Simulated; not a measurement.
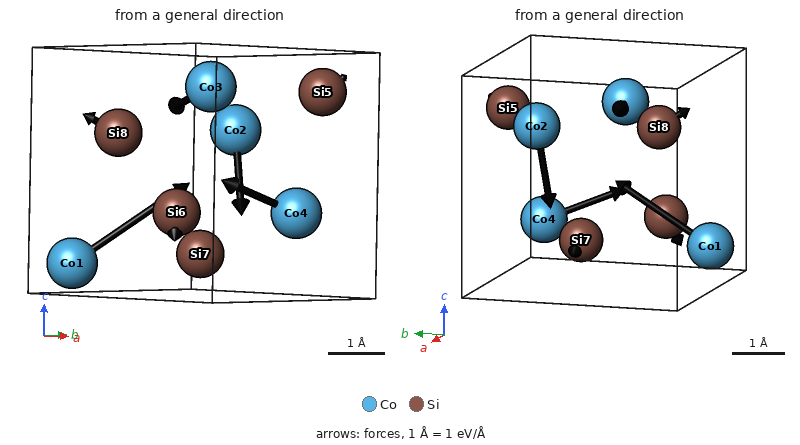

The figure gives a spheres-only picture of the atoms, viewed from two general directions. Atoms at the boundary of the simulation cell (the box) are drawn once for each face, edge or corner they touch. The arrows are the computed forces on the atoms.

System: CoSi. Computational set-up: DFT PBE, scalar-relativistic, plane waves, PAW, a 420 eV plane-wave basis, 10×10×10 k-mesh, Gaussian smearing of 0.15 eV, no spin polarisation (a spin-restricted run, not always the ground state).

Do the forces show a relaxed structure?

No. The atoms still feel forces of up to about 2.1 eV/Å, far above a usual threshold of 0.01 to 0.03 eV/Å.

Identify the atom with the maximum force.

Co1, about 2.1 eV/Å.

The structure was taken from a structure as deposited in the Crystallography Open Database. The cell was then strained or its atoms displaced on purpose. A calculation with the program used it as input.

The PBE single point behind this (8 atoms in its input) took 35 s of wall time on 2 threads of Intel Xeon at 2.7 GHz, with a peak memory of 0.78 GiB. The host was shared, and the program was a development build.
